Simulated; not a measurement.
# P₆F: geometry relaxation (part 1 of 3)

- system: P₆F (slab, 7 atoms in the cell)
- method: DFT PBEsol, scalar-relativistic, plane waves, PAW, no spin polarisation

The structure derives from an entry of the Crystallography Open Database. The input holds or restrains some coordinates. It belongs to a series of runs on one base structure; here: F put at a top P site.

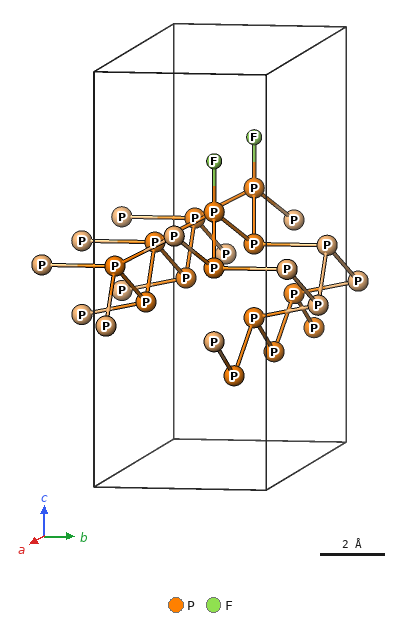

*The structure as given in the input (ball-and-stick view of the 2 × 1 repeat of the cell, with the vacuum cut short, seen slightly off an axis; neighbours outside the cell are drawn fainter). An atom can appear more than once, as a periodic image.*

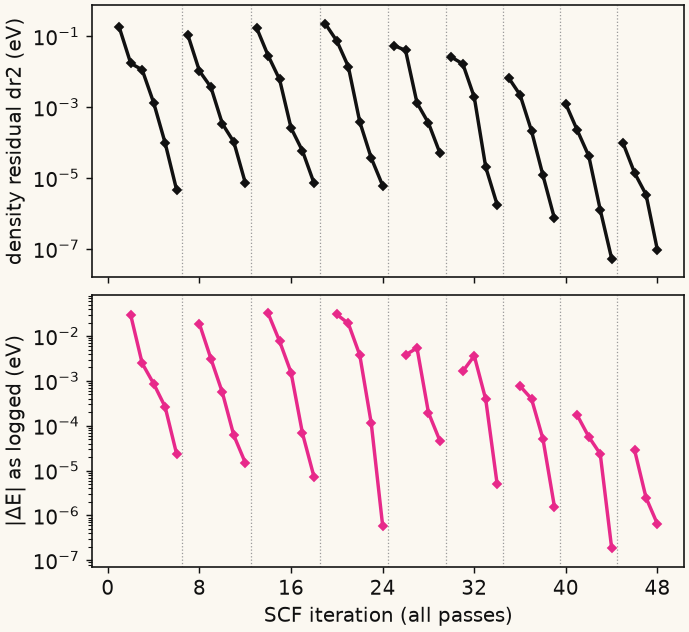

*Convergence of the self-consistent field: density residual dr2 and size of the energy change against the SCF iteration. The dotted lines part the SCF passes of the relaxation: geometry steps, rejected trials and re-solves on a re-selected basis.*

The 9 passes take 4 to 6 iterations each, 48 in all.

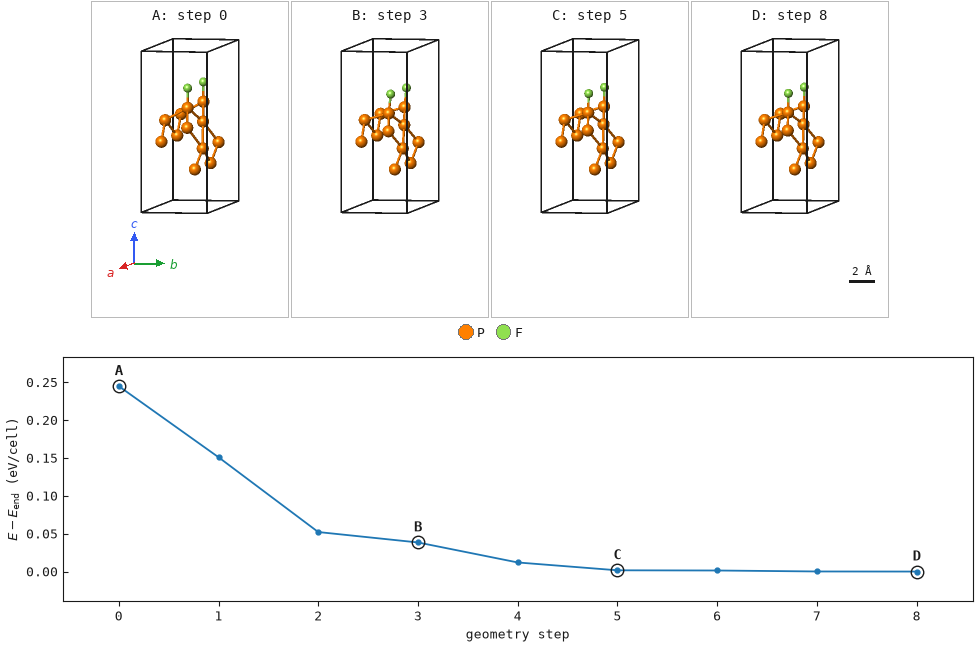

*Frames of the restrained relaxation (ball-and-stick view of the 2 × 1 repeat of the cell, with the vacuum cut short, seen slightly off an axis) above the curves, on which the letters mark them (the first geometry is step 0 here and step 1 in the log).*

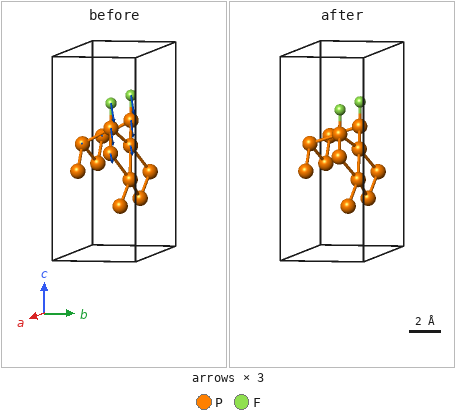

*Before (left) and after (right) the restrained relaxation, at one scale (ball-and-stick view of the 2 × 1 repeat of the cell, with the vacuum cut short, seen slightly off an axis). The blue arrows give the displacements, magnified 3 times.*

The energy falls by 0.245 eV per cell of the calculation in 8 geometry steps. Largest force component left free by the constraints: 0.44 eV/Å at the start, 0.0052 eV/Å at the end. The largest move is that of F7, 0.43 Å. By element the largest moves are F 0.43 Å, P 0.39 Å. The lattice vectors keep their values. Distances before and after: P2–P5 2.630 → 2.454 Å, P5–P6 2.245 → 2.147 Å, P4–P6 2.317 → 2.223 Å, P4–P5 2.479 → 2.419 Å. Among the angles that change: P5–P4–P6 154.4° → 170.4°, P4–P6–F7 120.1° → 110.7°, P4–P6–P5 87.5° → 96.2°. (Atoms are counted from 1 in the order of the input.)

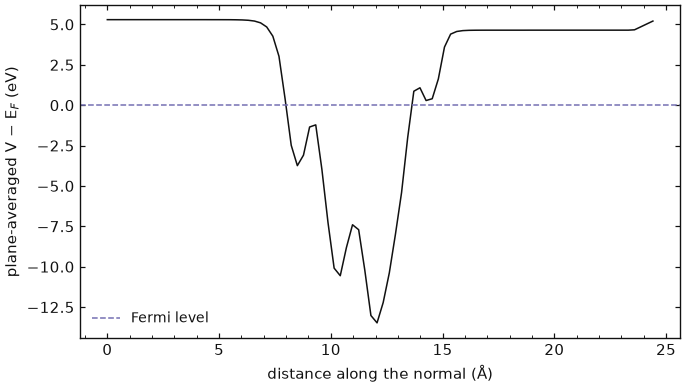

*Plane average of the electrostatic potential energy of an electron across the cell, from the Fermi level.*

The vacuum level lies 4.64 eV above the Fermi level on the upper side and 5.29 eV on the lower.

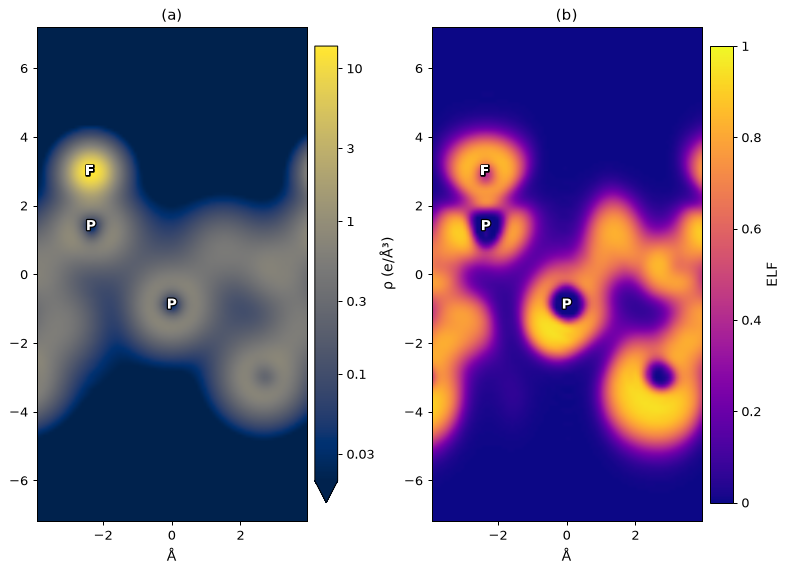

*(a) valence electron density; (b) ELF on the (110) plane of the calculation cell, a cut from vacuum to vacuum.*

P–F (1.60 Å): ρ at the midpoint is about 1.4 e/Å³; the ELF peaks at about 0.75 between the atoms (a polar covalent bond). The density dies away to nearly zero in the vacuum. The plotted fields are those of the smooth pseudo-waves, so they aren't physical inside the PAW spheres.

The input that produced these results follows, with the program's output.

Input file
```yaml
crystal:
  lattice:
    - [3.3174145446, 0.0, 0.0]
    - [-1.6587072723, 5.1453562257, 0.0]
    - [0.0, 0.0, 24.6840286018]
  atoms:
    - { symbol: P, position: [0.8947174926, 0.7894349852, 0.344352218] }
    - { symbol: P, position: [0.3947174926, 0.7894349852, 0.4045877728] }
    - { symbol: P, position: [0.6052825074, 0.2105650148, 0.429370197] }
    - { symbol: P, position: [0.0694122264, 0.1381482299, 0.4905486977] }
    - { symbol: P, position: [0.8300705599, 0.6578428186, 0.4827001921] }
    - { symbol: P, position: [0.265241179, 0.5276566235, 0.5376363463] }
    - { symbol: F, position: [0.265241179, 0.5276566235, 0.6040760684] }
basis:
  ecutwfc: 420
kpoints:
  mp_grid: { grid: [9, 6, 1] }
hamiltonian:
  xc: pbesol
scf:
  occupations: { method: gaussian, width: 0.1 }
output:
  forces: true
  eigenvalues: true
  write_density: true
  write_potential: true
  elf: true
  volumetric_format: npy
relax:
  adjacent_minimum: "off"
  f_tol: 0.03
  max_steps: 70
  constraints: [{ sites: [0, 1, 2] }]
efield:
  axis: 3
  dipole_correction: true
  ramp_width: 0.04
```

Launched with:
```bash
dft run input.yaml --threads 2 --pin off --max-ram 5120MiB --backend cpu --events-out ev --progress --plain --runs-dir out
```

Output
```
Engine: dft, x86_64-unknown-linux-gnu
Pseudopotentials: kind: paw
Pseudopotential: P, paw, valence charge 5, recommended cutoff 420 eV (normal), P.paw
Pseudopotential: F, paw, valence charge 7, recommended cutoff 420 eV (normal), F.paw
Functional definition: PBEsol
  exchange = pbesol_x
  correlation = pbesol_c
Crystal: 7 atoms, lattice volume = 421.339 Å³
Basis set: ecut = 420 eV, 8199 PW (Γ), exchange–correlation on 48×80×360 points (8 copies of the dense FFT grid, shifted against one another)
Bands: 26, of which v1, the nominal top of the filled ones, is band 19 counted from 1 (18 counted from 0)
Symmetry: 1 space group operations
Space group: P1 (ITA 1), of the structure as read, at distance tolerance 7.5e-5 Å
k-points: 28 of 54 (time reversal used)
Non-local potential: P, projectors of the file, l = 0: 2, l = 1: 2, l = 2: 2
Non-local potential: F, projectors of the file, l = 0: 2, l = 1: 2, l = 2: 1
PAW form: soft (Blöchl's): semilocal exchange-correlation on the pseudo side does not see the compensation charge
PAW frozen core: P, regenerated for the run's functional, and the local potential with it (the file was generated under x = pbe(κ = 0.804, μ = 0.2195149727645171), c = pbe(β = 0.06672455060314922))
PAW frozen core: F, regenerated for the run's functional, and the local potential with it (the file was generated under x = pbe(κ = 0.804, μ = 0.2195149727645171), c = pbe(β = 0.06672455060314922))
PAW one-centre angular grid: P, 110 points (default); XC on 64 Gauss nodes
PAW one-centre angular grid: F, 110 points (default); XC on 64 Gauss nodes
Initial density: superposition of atomic densities (neutral atoms: chi_scale 0, normalization atom), corrected by the library's trained network
Initial wavefunctions: pseudopotential atomic-orbital guess
Functional: x = pbesol(κ = 0.804, μ = 0.12345679012345678), c = pbesol(β = 0.046)
SCF iter   1: F=—  HF=-5238.307623 eV  |F-HF|=—  |Δ(HF+E_count)|=         —  Δρ=5.00e-3  dr2=1.79e-1  ethr=1.77e-3  p=0.036 e·Å  D=1.56e-2 V/Å  ΔV_dip=-0.38 eV  dr2_dipole=1.97e-6  V_vac-E_F(+/−)=5.22/5.60 eV  ⟨swp⟩=11.6  Hψ=5852  notcnv=0
efield: sawtooth ramp at fractional position 0.9542 (placed from the atoms, in the widest stretch of the axis that holds none; the zero of the levels goes with the place), width 0.0400; the density the first Hamiltonian is built on has a dipole p = 0.036 e·Å; the dipole correction subtracts the counter field D = 1.56e-2 V/Å, which shifts the + side's vacuum level by -0.38 eV against the − side's; the planar-averaged density in the ramp window peaks in size at 4.3e-6 e/Å³
preconditioner: auto → LDOS  [metal: Δε(μ)=0.097 eV  Ē_g=9.050 eV  σ=0.100 eV  W_gap=0.45  n_scr=36 (ndim 8)  ℏωp=10.7 eV  f_vac=0.656  D(μ)=3.39/eV (n_scr^D=8)  β→1.0]
SCF iter   2: F=—  HF=-5238.278344 eV  |F-HF|=—  |Δ(HF+E_count)|=   2.93e-2  Δρ=2.08e-3  dr2=1.73e-2  ethr=4.83e-4  p=0.018 e·Å  D=7.62e-3 V/Å  ΔV_dip=-0.19 eV  dr2_dipole=1.06e-4  V_vac-E_F(+/−)=5.08/5.27 eV  ⟨swp⟩=2.9  Hψ=1601  notcnv=0  defer=46
SCF iter   3: F=—  HF=-5238.280817 eV  |F-HF|=—  |Δ(HF+E_count)|=   2.47e-3  Δρ=9.76e-4  dr2=1.14e-2  ethr=4.67e-5  p=0.026 e·Å  D=1.11e-2 V/Å  ΔV_dip=-0.27 eV  dr2_dipole=5.78e-5  V_vac-E_F(+/−)=5.02/5.30 eV  ⟨swp⟩=2.0  Hψ=1214  notcnv=0  defer=46
SCF iter   4: F=—  HF=-5238.279947 eV  |F-HF|=—  |Δ(HF+E_count)|=   8.70e-4  Δρ=5.15e-4  dr2=1.35e-3  ethr=3.08e-5  p=0.027 e·Å  D=1.16e-2 V/Å  ΔV_dip=-0.29 eV  dr2_dipole=1.25e-5  V_vac-E_F(+/−)=4.99/5.28 eV  ⟨swp⟩=2.5  Hψ=966  notcnv=0  defer=41
SCF iter   5: F=—  HF=-5238.279680 eV  |F-HF|=—  |Δ(HF+E_count)|=   2.66e-4  Δρ=1.10e-4  dr2=9.92e-5  ethr=3.64e-6  p=0.026 e·Å  D=1.13e-2 V/Å  ΔV_dip=-0.28 eV  dr2_dipole=1.55e-7  V_vac-E_F(+/−)=4.99/5.27 eV  ⟨swp⟩=2.2  Hψ=1134  notcnv=0  defer=41
SCF iter   6: F=-5238.279712 eV  HF=-5238.279704 eV  |F-HF|=8.10e-6  |Δ(HF+E_count)|=   2.39e-5  Δρ=3.00e-5  dr2=4.74e-6  ethr=6.08e-8  p=0.026 e·Å  D=1.14e-2 V/Å  ΔV_dip=-0.28 eV  dr2_dipole=7.66e-9  V_vac-E_F(+/−)=4.98/5.26 eV  ⟨swp⟩=22.7  Hψ=9276  notcnv=0
SCF 1 converged in 6 iterations: F = -5238.279712 eV  dr2 = 4.74e-6
  greatest PAW one-centre occupation: 0.935 electrons in one spin orbital (limit 2), on the F atom at site 6 (counted from 0), in its partial waves of l = 0
relax step   1: F+E_penalty+E_count = -5238.27971200 eV  Δ(F+E_penalty+E_count) = +0.000e0 eV  max|allowed force component| = 4.395e-1 eV/Å  Δτ_max = 0.0000 Å  (6 SCF iters, dr2 threshold 2.25e-5 eV, accepted)
Initial density: handed on by an earlier stage of this run
Initial wavefunctions: those handed on with the density
iter 1 solved again at ethr=2.91e-4 eV; its pass at ethr=3.10e-3 eV (dr2=1.08e-1 eV) is discarded
SCF iter   1: F=—  HF=-5238.396055 eV  |F-HF|=—  |Δ(HF+E_count)|=         —  Δρ=8.77e-3  dr2=1.07e-1  ethr=2.91e-4  p=0.026 e·Å  D=1.14e-2 V/Å  ΔV_dip=-0.28 eV  dr2_dipole=1.78e-3  V_vac-E_F(+/−)=4.99/5.27 eV  ⟨swp⟩=1.9  Hψ=4005  notcnv=0  defer=19
efield: sawtooth ramp at fractional position 0.9542 (handed on by an earlier solve), width 0.0400; the density the first Hamiltonian is built on has a dipole p = 0.026 e·Å; the dipole correction subtracts the counter field D = 1.14e-2 V/Å, which shifts the + side's vacuum level by -0.28 eV against the − side's; the planar-averaged density in the ramp window peaks in size at 8.5e-7 e/Å³
preconditioner: auto → LDOS  [metal: Δε(μ)=0.007 eV  Ē_g=9.188 eV  σ=0.100 eV  W_gap=0.04  n_scr=36 (ndim 8)  ℏωp=10.7 eV  f_vac=0.659  D(μ)=3.17/eV (n_scr^D=8)  β→1.0]
SCF iter   2: F=—  HF=-5238.377345 eV  |F-HF|=—  |Δ(HF+E_count)|=   1.87e-2  Δρ=1.83e-3  dr2=1.05e-2  ethr=2.89e-4  p=0.043 e·Å  D=1.85e-2 V/Å  ΔV_dip=-0.46 eV  dr2_dipole=4.18e-6  V_vac-E_F(+/−)=4.78/5.24 eV  ⟨swp⟩=2.0  Hψ=1320  notcnv=0  defer=19
SCF iter   3: F=—  HF=-5238.374202 eV  |F-HF|=—  |Δ(HF+E_count)|=   3.14e-3  Δρ=6.35e-4  dr2=3.70e-3  ethr=2.83e-5  p=0.032 e·Å  D=1.36e-2 V/Å  ΔV_dip=-0.34 eV  dr2_dipole=2.55e-4  V_vac-E_F(+/−)=4.91/5.25 eV  ⟨swp⟩=2.0  Hψ=1217  notcnv=0  defer=20
SCF iter   4: F=—  HF=-5238.373647 eV  |F-HF|=—  |Δ(HF+E_count)|=   5.55e-4  Δρ=2.59e-4  dr2=3.42e-4  ethr=1.00e-5  p=0.033 e·Å  D=1.41e-2 V/Å  ΔV_dip=-0.35 eV  dr2_dipole=1.73e-5  V_vac-E_F(+/−)=4.90/5.25 eV  ⟨swp⟩=2.6  Hψ=1234  notcnv=0  defer=27
SCF iter   5: F=—  HF=-5238.373586 eV  |F-HF|=—  |Δ(HF+E_count)|=   6.12e-5  Δρ=9.48e-5  dr2=1.05e-4  ethr=9.24e-7  p=0.034 e·Å  D=1.45e-2 V/Å  ΔV_dip=-0.36 eV  dr2_dipole=5.69e-6  V_vac-E_F(+/−)=4.89/5.25 eV  ⟨swp⟩=2.1  Hψ=1180  notcnv=0  defer=29
SCF iter   6: F=-5238.373565 eV  HF=-5238.373571 eV  |F-HF|=5.84e-6  |Δ(HF+E_count)|=   1.51e-5  Δρ=2.38e-5  dr2=7.44e-6  ethr=3.26e-8  p=0.034 e·Å  D=1.46e-2 V/Å  ΔV_dip=-0.36 eV  dr2_dipole=4.00e-7  V_vac-E_F(+/−)=4.89/5.25 eV  ⟨swp⟩=21.4  Hψ=8765  notcnv=0
SCF 2 converged in 6 iterations: F = -5238.373565 eV  dr2 = 7.44e-6
relax step   2: F+E_penalty+E_count = -5238.37356478 eV  Δ(F+E_penalty+E_count) = -9.385e-2 eV  max|allowed force component| = 5.146e-1 eV/Å  Δτ_max = 0.1724 Å  (6 SCF iters, dr2 threshold 1.21e-5 eV, accepted)
iter 1 solved again at ethr=4.64e-4 eV; its pass at ethr=3.10e-3 eV (dr2=1.72e-1 eV) is discarded
```

Run time: the PBEsol relaxation behind this (7 atoms in its input) took 82 s of wall time on 2 threads of Intel Xeon 6975P-C (Granite Rapids), with a peak memory of 0.72 GiB. The host was shared with other jobs. The program was a development build.
